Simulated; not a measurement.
## LiAl₄Ga₄N₈: nudged elastic band (part 2 of 2)

The same run, continued: LiAl₄Ga₄N₈ (defect cell, 17 atoms in the cell); DFT PBE, scalar-relativistic, plane waves, PAW, no spin polarisation; cutoff 420 eV, 2×2×2 k-mesh, Gaussian smearing of 0.02 eV. The structure derives from a Materials Project entry. It belongs to a series of runs on one base structure; here: climbing-image band for the jump of Li by 3.16 A.

Geometry of the input (Å; fractional positions):
```
1.5861  -2.7472  5.1428
1.5861  -2.7472  -5.1428
3.1722  5.4944  0.0000
Al 0.9983  0.0069  0.5034
Al 0.5099  0.5137  0.5220
Al 0.9992  -0.0190  -0.0055
Al 0.5152  0.4970  -0.0055
Ga 0.8992  0.4206  0.3333
Ga 0.4144  0.9359  0.3333
Ga 0.9156  0.4098  0.8237
Ga 0.4222  0.9158  0.8363
N  0.7113  0.6168  0.3373
N  0.2222  0.1277  0.3373
N  0.7337  0.6037  0.8357
N  0.2284  0.1098  0.8365
N  0.8102  0.1869  0.4954
N  0.3103  0.6888  0.4975
N  0.8241  0.1798  -0.0012
N  0.3207  0.6764  -0.0012
Li 0.2182  0.4578  0.1742
```

### The program's output, continued
```
NEB image 2
preconditioner: auto → Resta (q_TF=auto, 2.503 Å⁻¹)  ε∞=4.4  [insulator: Δε(μ)=0.282 eV  Ē_g=15.428 eV  σ=0.020 eV  W_gap=1.00  n_scr=46 (ndim 8)  ℏωp=28.4 eV  f_vac=0.000  D(μ)=0.00/eV (n_scr^D=0)  ε∞_Penn≈4.4]
SCF 58 converged in 6 iterations: F = -20568.927090 eV  dr2 = 3.98e-8
NEB image 3
iter 1 solved again at ethr=9.70e-8 eV; its pass at ethr=3.10e-3 eV (dr2=1.04e-4 eV) is discarded
SCF iter   1: F=—  HF=-20569.059531 eV  |F-HF|=—  |Δ(HF+E_count)|=         —  Δρ=2.71e-4  dr2=1.08e-4  ethr=9.70e-8  ⟨swp⟩=2.0  Hψ=874  notcnv=0
preconditioner: auto → Resta (q_TF=auto, 2.503 Å⁻¹)  ε∞=4.4  [insulator: Δε(μ)=0.271 eV  Ē_g=15.423 eV  σ=0.020 eV  W_gap=1.00  n_scr=46 (ndim 8)  ℏωp=28.4 eV  f_vac=0.000  D(μ)=0.00/eV (n_scr^D=0)  ε∞_Penn≈4.4]
SCF iter   2: F=—  HF=-20569.059517 eV  |F-HF|=—  |Δ(HF+E_count)|=   1.45e-5  Δρ=1.39e-4  dr2=3.12e-5  ethr=9.70e-8  ⟨swp⟩=1.0  Hψ=284  notcnv=0
SCF iter   3: F=—  HF=-20569.059564 eV  |F-HF|=—  |Δ(HF+E_count)|=   4.72e-5  Δρ=1.81e-5  dr2=8.07e-7  ethr=2.92e-8  ⟨swp⟩=2.8  Hψ=468  notcnv=0
SCF iter   4: F=—  HF=-20569.059564 eV  |F-HF|=—  |Δ(HF+E_count)|=   8.99e-8  Δρ=7.35e-6  dr2=8.64e-8  ethr=7.54e-10  ⟨swp⟩=2.0  Hψ=487  notcnv=0
iter 5 did not close the SCF: its close was put off for the readings that it lacked (scf_convergence_deferred on its scf_iter line)
SCF iter   5: F=-20569.059564 eV  HF=-20569.059564 eV  |F-HF|=1.94e-8  |Δ(HF+E_count)|=   6.43e-8  Δρ=3.05e-6  dr2=1.67e-8  ethr=8.08e-11  ⟨swp⟩=2.0  Hψ=492  notcnv=0
SCF iter   6: F=-20569.059564 eV  HF=-20569.059564 eV  |F-HF|=3.13e-10  |Δ(HF+E_count)|=   5.32e-9  Δρ=9.54e-7  dr2=2.28e-9  ethr=1.56e-11  ⟨swp⟩=1.8  Hψ=874  notcnv=0
SCF 59 converged in 6 iterations: F = -20569.059564 eV  dr2 = 2.28e-9
NEB image 1
NSCF: frozen V_eff on 4 k-points
NEB image 3
NSCF: frozen V_eff on 4 k-points
NEB image 2
NSCF: frozen V_eff on 4 k-points
the band table was solved once a step of the walk had ended and its energy, with any forces and stress, was formed, with the checks that follow a solve (1208 applications of the Hamiltonian). They found nothing against the state; the energy, forces and stress were not computed again (output.eigenvalues in the input reference)
NEB iter  19: max|band force component| = 3.859e-2 eV/Å  barrier→ = 0.9870 eV  barrier← = 0.9870 eV  CI = image 2  Δτ_max = 0.0000 Å  (18 SCF iters)
```

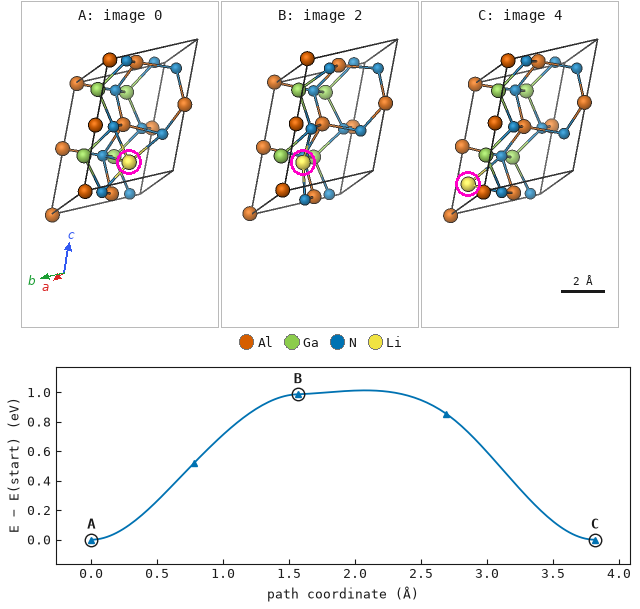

**Figure 1.** Images of the last band (counted from 0; ball-and-stick, reduced simulation cell, seen at an oblique angle), with the moving atom and its periodic copies ringed, above the energy along the path; the line is a cubic interpolation that uses the forces. The highest image is number 2, 0.987 eV above the start and 0.987 eV above the end (the climbing image); start and end have the same energy. The path is 3.82 Å long, and Li17 moves most (3.16 Å). The band converged in 19 iterations.

```
SCF converged after 6 iterations
Free energy (F): -20568.927090 eV
Harris-Foulkes:  -20568.927090 eV  (|F-HF|=4.12e-9)
Internal energy: -20568.927090 eV  (E = F + TS)
E sigma→0 (E₀):  -20568.927090 eV
Fermi energy:    11.561976 eV
--- Per-component energies (eV) ---
  E_band       = -48.670872
  E_kinetic    = 1654.026221
  E_local      = -10151.928896  (includes V_loc(G=0)·N_el)
  E_nonlocal   = 2085.076592
  E_hartree    = 4599.529919
  E_xc         = -936.486929
  E_vxc        = -986.441514  (∫ρ·V_xc dr)
  E_paw        = -10879.015238  (= ΣΔE_a)
  E_vpaw       = -1848.463223  (= ΣTr[D̂ρ^β])
  E_aug_tail   = 0.000451  (compensation charges beyond the density's cutoff)
  E_ewald      = -6940.129211
  E_smearing   = -0.000000  (= −TS)
  E_closure    = -0.000000  (closes the sum)
  Σ components = -20568.927090   (vs F -20568.927090, Δ=0.00e0)
--- Forces (eV/Å), atoms counted from 1 ---
  atom   1  Al     0.00123001    -0.00863886     0.00133203
  atom   2  Al    -0.00086964    -0.01634313     0.00318740
  atom   3  Al     0.00445837    -0.00499846     0.00264063
  atom   4  Al     0.01032616    -0.00461186     0.01060948
  atom   5  Ga     0.01096880    -0.01719174     0.00409567
  atom   6  Ga     0.00730319     0.01980727    -0.00965941
  atom   7  Ga     0.01351116     0.00303627     0.00499220
  atom   8  Ga    -0.00353816     0.00339982    -0.00919714
  atom   9  N      0.00267337     0.00183801    -0.00568872
  atom  10  N     -0.01225771    -0.00164854     0.00312848
  atom  11  N     -0.00788181    -0.00089248    -0.00360038
  atom  12  N      0.00145886     0.00718570    -0.00624409
  atom  13  N     -0.00446524     0.00495752     0.01465959
  atom  14  N     -0.01851904    -0.03160822     0.00929027
  atom  15  N      0.00653879    -0.00571659    -0.00227362
  atom  16  N     -0.02007326     0.00344757     0.00658792
  atom  17  Li     0.00916781     0.04810256    -0.02396117
  max |Σ_I F_I| component: 1.25e-4 eV/Å
--- Band table (eV) ---
  k-point 0: bands = ["-35.3749", "-6.4409", "-6.1677", "-5.9888", "-5.8878", "-5.7586", "-5.6372", "-5.4037", "-5.2312", "-4.5707", "-4.5514", "-4.5228", "-4.4973", "-4.4824", "-4.4499", "-4.4324", "-4.3961", "-4.3695", "-4.2858", "-4.2615", "-4.2511", "-4.2282", "-4.1931", "-4.0943", "-3.9588", "-3.7555", "-3.2257", "-3.0058", "-2.7268", "2.6673", "3.0171", "3.1235", "3.2282", "3.9568", "4.0017", "4.2057", "4.4845", "4.5651", "4.8566", "4.9222", "5.1692", "6.0244", "6.1782", "6.5808", "6.8032", "6.9221", "7.1802", "7.2590", "7.3164", "7.4472", "7.5725", "7.6426", "8.1854", "12.0568", "13.8818", "14.0872", "14.3624", "14.5318", "14.7192", "15.0021", "15.1562", "15.3393", "15.5749", "15.9058", "16.0854", "16.2790", "16.7949", "16.9452", "17.2218", "17.7874", "18.0201"]
  k-point 1: bands = ["-35.3749", "-6.6453", "-6.0164", "-5.9080", "-5.8384", "-5.7834", "-5.5962", "-5.4095", "-5.2687", "-4.5733", "-4.5509", "-4.5233", "-4.4961", "-4.4834", "-4.4525", "-4.4399", "-4.3983", "-4.3604", "-4.2787", "-4.2621", "-4.2534", "-4.2352", "-4.1563", "-4.0651", "-3.7940", "-3.6812", "-3.3482", "-3.3122", "-2.7232", "2.3471", "3.0378", "3.1781", "3.4001", "3.6654", "3.7556", "3.9965", "4.6096", "5.1261", "5.2637", "5.7694", "5.9675", "6.1154", "6.2199", "6.2975", "6.4460", "6.6387", "6.7843", "6.8863", "7.0777", "7.2754", "7.4237", "7.8111", "8.3901", "11.4202", "13.0851", "13.5610", "13.8097", "14.1468", "14.5868", "15.3783", "15.8568", "15.8969", "16.0942", "16.3875", "16.5496", "16.7384", "17.1171", "17.2809", "17.5457", "17.6826", "18.1590"]
  k-point 2: bands = ["-35.3749", "-6.7426", "-6.0937", "-5.9520", "-5.8453", "-5.7369", "-5.5106", "-5.3613", "-5.2823", "-4.5920", "-4.5434", "-4.5338", "-4.5233", "-4.4932", "-4.4565", "-4.4204", "-4.3970", "-4.3495", "-4.2981", "-4.2857", "-4.2182", "-4.2028", "-4.0835", "-3.9567", "-3.8067", "-3.7323", "-3.2180", "-3.0831", "-2.8815", "2.4334", "2.4793", "2.7585", "3.1009", "3.1808", "3.3790", "3.8757", "4.8776", "5.2577", "5.4471", "5.6709", "5.9081", "6.2407", "6.3944", "6.7322", "6.7638", "7.0074", "7.1097", "7.1658", "7.3734", "7.4794", "7.6242", "8.1618", "8.3624", "11.4082", "12.7811", "13.2224", "13.6463", "14.1867", "14.3490", "14.5033", "14.6519", "15.1917", "15.7992", "15.9985", "16.6624", "17.0555", "17.1120", "17.4388", "17.7381", "17.9071", "18.3189"]
  k-point 3: bands = ["-35.3749", "-6.7582", "-6.0357", "-5.9331", "-5.8414", "-5.7909", "-5.4919", "-5.3678", "-5.3025", "-4.5920", "-4.5421", "-4.5344", "-4.5216", "-4.4947", "-4.4576", "-4.4263", "-4.3965", "-4.3496", "-4.3049", "-4.2925", "-4.2190", "-4.2028", "-4.0969", "-3.9565", "-3.8129", "-3.7530", "-3.1875", "-3.0640", "-2.8595", "2.3307", "2.5078", "2.6745", "2.9957", "3.3200", "3.3832", "4.0879", "4.9551", "5.2425", "5.3068", "5.8426", "6.0302", "6.2947", "6.3986", "6.5701", "6.5993", "6.8473", "7.0357", "7.2881", "7.3526", "7.4705", "7.6414", "8.0699", "8.3217", "11.7037", "13.0365", "13.1955", "13.3462", "13.9435", "14.4658", "14.6361", "14.6779", "15.3571", "15.9453", "16.2531", "16.2776", "16.6298", "17.0590", "17.3319", "17.8458", "18.1675", "18.4486"]
this run last wrote the band of iteration 19 to [file]
--- NEB band (5 images, 19 band iterations, 419 SCF iterations) ---
  forward barrier  = 0.986983 eV
  backward barrier = 0.986983 eV
  lagrangian_above_aufbau_ev (what the smearing adds, to first order; not taken off the barriers): saddle image -0.000000 eV, end points -0.000000 and -0.000000 eV
  climbing image's point = of an order that was not read
  energies are F+E_penalty+E_count in eV, relative to image 0
  image     s (Å)  Δ vs image 0  max|band force component| (eV/Å)
      0    0.0000      0.000000                                 —
      1    0.7826      0.523577                          2.019e-2
  *   2    1.5651      0.986983                          3.859e-2
      3    2.6908      0.854510                          1.249e-2
      4    3.8165      0.000000                                 —
  climbing-image geometry (image 2):
  cell:  # Å, volume = 179.2731 Å³
    - [1.5861104019, -2.7472238026, 5.1427755772]
    - [1.5861104019, -2.7472238026, -5.1427755772]
    - [3.1722208039, 5.4944476051, 0.0]
  atoms:
    - { symbol: Al, position: [0.9876219137502302, 0.003935841656195926, 0.510740011069799] }
    - { symbol: Al, position: [0.5103440402913837, 0.5242067976521807, 0.5288076226321716] }
    - { symbol: Al, position: [1.0118384613500164, 0.008907058683025881, 0.011618644658241084] }
    - { symbol: Al, position: [0.5157608404896342, 0.461204637939145, -0.03377745703852697] }
    - { symbol: Ga, position: [0.9216796229063284, 0.4168235511953691, 0.3330942346225243] }
    - { symbol: Ga, position: [0.3852733492160441, 0.9779356077798977, 0.333362739725702] }
    - { symbol: Ga, position: [0.9345019777414836, 0.4170702242881406, 0.8281432871988981] }
    - { symbol: Ga, position: [0.4179532529323112, 0.9060713908384935, 0.8286924501281957] }
    - { symbol: N, position: [0.7188944347866303, 0.6043572600696424, 0.32998338299128854] }
    - { symbol: N, position: [0.2059513237293511, 0.16153621013598507, 0.36476302531476806] }
    - { symbol: N, position: [0.7562340437009258, 0.6184453046911764, 0.8384929798862011] }
    - { symbol: N, position: [0.2216303674355899, 0.09010240077394265, 0.830971906212818] }
    - { symbol: N, position: [0.7866374569713799, 0.17282121342590423, 0.4852325704780643] }
    - { symbol: N, position: [0.31893033621830813, 0.7062250834795553, 0.4847196138992063] }
    - { symbol: N, position: [0.8161544793273438, 0.18689277166413676, -0.005646689001444022] }
    - { symbol: N, position: [0.31995874538732655, 0.6250551997854223, -0.06703139119136475] }
    - { symbol: Li, position: [0.4592687621657143, 0.6825021901917877, 0.2505592209134586] }
```

### The last band as extended XYZ (Å, eV, eV/Å)
```
17
Lattice="1.5861 -2.7472 5.1428 1.5861 -2.7472 -5.1428 3.1722 5.4944 0.0000" Properties=species:S:1:pos:R:3:forces:R:3 image=0 energy=-20569.91407
Al    3.1912    0.0048    5.0985   -0.0010  -0.0005  -0.0029
Al    3.2795    0.0557   -0.0195   -0.0007  -0.0005  -0.0004
Al    1.5374   -2.7231    5.2367    0.0012   0.0002   0.0002
Al    1.5880   -2.8108    0.0939    0.0009   0.0009   0.0003
Ga    3.1508   -1.7943    2.4610   -0.0005   0.0011   0.0014
Ga    3.1990   -1.8779   -2.6818    0.0008  -0.0009   0.0015
Ga    4.7149    0.8845    2.6013   -0.0017  -0.0010   0.0021
Ga    4.7753    0.9194   -2.5386    0.0019   0.0011  -0.0010
N     3.1765   -1.7951    0.4859    0.0015   0.0005  -0.0008
N     1.6251    0.8920    0.4859    0.0012   0.0010  -0.0007
N     4.7724    0.9177    0.6682   -0.0010  -0.0005   0.0019
N     3.1901    3.6671    0.6099   -0.0014  -0.0008   0.0004
N     3.1531   -0.0172    3.2051    0.0026   0.0014  -0.0006
N     3.1628   -0.0116   -1.9468   -0.0019  -0.0011  -0.0035
N     1.5885   -2.7645    3.3136    0.0005  -0.0032   0.0006
N     1.5777   -2.7458   -1.8292   -0.0026   0.0021   0.0005
Li    1.6249   -0.8996   -1.2324    0.0002   0.0001   0.0011
17
Lattice="1.5861 -2.7472 5.1428 1.5861 -2.7472 -5.1428 3.1722 5.4944 0.0000" Properties=species:S:1:pos:R:3:forces:R:3 image=1 energy=-20569.39050
Al    3.1733    0.0758    5.0529    0.0072  -0.0583  -0.0089
Al    3.3316    0.0915   -0.0538    0.0509  -0.0189   0.0274
Al    1.6564   -2.7131    5.1961    0.0275  -0.0180   0.0467
Al    1.4975   -2.8683    0.2314    0.1196  -0.0397  -0.0677
Ga    3.1881   -1.8164    2.5419    0.0382  -0.0102  -0.0655
Ga    3.1900   -1.9269   -2.8973   -0.0081  -0.0689   0.1936
Ga    4.7485    0.8328    2.6410    0.0062  -0.0528  -0.0312
Ga    4.7562    0.9139   -2.5316    0.0678  -0.0419  -0.0315
N     3.1355   -1.7919    0.5325    0.0102  -0.0115  -0.0728
N     1.7334    0.9888    0.3144    0.0141  -0.0564   0.1108
N     4.8491    0.8512    0.7039    0.0321  -0.0227  -0.0074
N     3.1585    3.7077    0.6475    0.0583  -0.0507  -0.0373
N     3.0970    0.0165    3.1593    0.0712  -0.0726   0.0084
N     3.1850   -0.1002   -1.9872    0.0516   0.0181   0.0095
N     1.6158   -2.7923    3.2588    0.0865  -0.0506   0.0275
N     1.3485   -2.9343   -1.6248    0.0971  -0.0172  -0.0597
Li    2.0167   -1.2810   -1.1733   -0.7302   0.5724  -0.0419
17
Lattice="1.5861 -2.7472 5.1428 1.5861 -2.7472 -5.1428 3.1722 5.4944 0.0000" Properties=species:S:1:pos:R:3:forces:R:3 image=2 energy=-20568.92709
Al    3.1929    0.0822    5.0589    0.0012  -0.0086   0.0013
Al    3.3184    0.0634   -0.0713   -0.0009  -0.0163   0.0032
Al    1.6559   -2.7404    5.1579    0.0045  -0.0050   0.0026
Al    1.4424   -2.8695    0.2806    0.0103  -0.0046   0.0106
Ga    3.1797   -1.8470    2.5964    0.0110  -0.0172   0.0041
Ga    3.2197   -1.9134   -3.0479    0.0073   0.0198  -0.0097
Ga    4.7708    0.8371    2.6610    0.0135   0.0030   0.0050
Ga    4.7288    0.9158   -2.5103   -0.0035   0.0034  -0.0092
N     3.1456   -1.8222    0.5890    0.0027   0.0018  -0.0057
N     1.7400    0.9946    0.2284   -0.0123  -0.0016   0.0031
N     4.8403    0.8305    0.7086   -0.0079  -0.0009  -0.0036
N     3.1305    3.7093    0.6764    0.0015   0.0072  -0.0062
N     3.0611    0.0302    3.1567   -0.0045   0.0050   0.0147
N     3.1636   -0.1531   -1.9918   -0.0185  -0.0316   0.0093
N     1.5730   -2.7866    3.2362    0.0065  -0.0057  -0.0023
N     1.2863   -2.9645   -1.5690   -0.0201   0.0034   0.0066
Li    2.6058   -1.7600   -1.1480    0.0092   0.0481  -0.0240
17
Lattice="1.5861 -2.7472 5.1428 1.5861 -2.7472 -5.1428 3.1722 5.4944 0.0000" Properties=species:S:1:pos:R:3:forces:R:3 image=3 energy=-20569.05956
Al    3.3300    0.0769    5.0818    0.0673   0.0241   0.0162
Al    3.2589   -0.0491   -0.0984   -0.0489  -0.0457  -0.0164
Al    1.6563   -2.7093    5.1722   -0.0143   0.0436   0.0099
Al    1.4195   -2.8063    0.2702   -0.0159   0.0697  -0.0055
Ga    3.1910   -1.8370    2.5605   -0.0058   0.0314  -0.0203
Ga    3.1380   -1.7663   -2.9695   -0.0615   0.1203   0.0533
Ga    4.7663    0.8796    2.6205   -0.0155   0.0481  -0.0250
Ga    4.7087    0.9419   -2.4915   -0.0317   0.0437   0.0104
N     3.1827   -1.8889    0.5466    0.0079  -0.0212  -0.0287
N     1.7442    0.9917    0.2799   -0.0152   0.0180   0.0309
N     4.7995    0.8486    0.6630   -0.0422   0.0333  -0.0285
N     3.1572    3.7643    0.7076    0.0014   0.0551   0.0161
N     3.0796    0.0436    3.1539    0.0015   0.0337  -0.0008
N     3.1612   -0.0990   -1.9935   -0.0137   0.0576  -0.0046
N     1.5723   -2.7417    3.2415   -0.0142   0.0543   0.0021
N     1.2541   -2.9167   -1.5783   -0.0390   0.0511  -0.0018
Li    3.0090   -2.7731   -1.1547    0.2398  -0.6169  -0.0074
17
Lattice="1.5861 -2.7472 5.1428 1.5861 -2.7472 -5.1428 3.1722 5.4944 0.0000" Properties=species:S:1:pos:R:3:forces:R:3 image=4 energy=-20569.91407
Al    3.2741    0.0650    5.1232   -0.0008  -0.0004  -0.0004
Al    3.1858    0.0141   -0.0442   -0.0009  -0.0006  -0.0029
Al    1.5827   -2.8015    5.2367    0.0008   0.0009   0.0002
Al    1.5320   -2.7138    0.0939    0.0012   0.0003   0.0003
Ga    3.1937   -1.8686    2.4610    0.0008  -0.0010   0.0014
Ga    3.1454   -1.7851   -2.6818   -0.0004   0.0011   0.0015
Ga    4.7700    0.9286    2.6042    0.0019   0.0011  -0.0010
Ga    4.7096    0.8938   -2.5415   -0.0017  -0.0010   0.0021
N     3.2059   -1.8460    0.4859    0.0012   0.0010  -0.0008
N     1.5850    0.9614    0.4859    0.0015   0.0005  -0.0007
N     4.7708    0.9291    0.6099   -0.0014  -0.0008   0.0004
N     3.1809    3.6742    0.6682   -0.0009  -0.0006   0.0019
N     3.1574   -0.0024    3.1960   -0.0018  -0.0011  -0.0035
N     3.1478   -0.0079   -1.9377    0.0025   0.0015  -0.0006
N     1.5724   -2.7365    3.3136   -0.0026   0.0021   0.0006
N     1.5832   -2.7552   -1.8292    0.0006  -0.0033   0.0005
Li    3.2056   -3.6375   -1.2324    0.0002   0.0001   0.0011
```

Cost: a run of the PBE path search behind this (17 atoms in its input) took 96 s (wall time) on 4 threads of Intel Xeon Platinum 8259CL (Skylake/Cascade Lake), with a peak memory of 0.86 GiB. Command: `dft run input.yaml --threads 4 --pin off --max-ram 8192MiB --backend cpu --events-out ev --progress --plain --runs-dir out`. The host was shared, so the time is rough. The program was a development build.
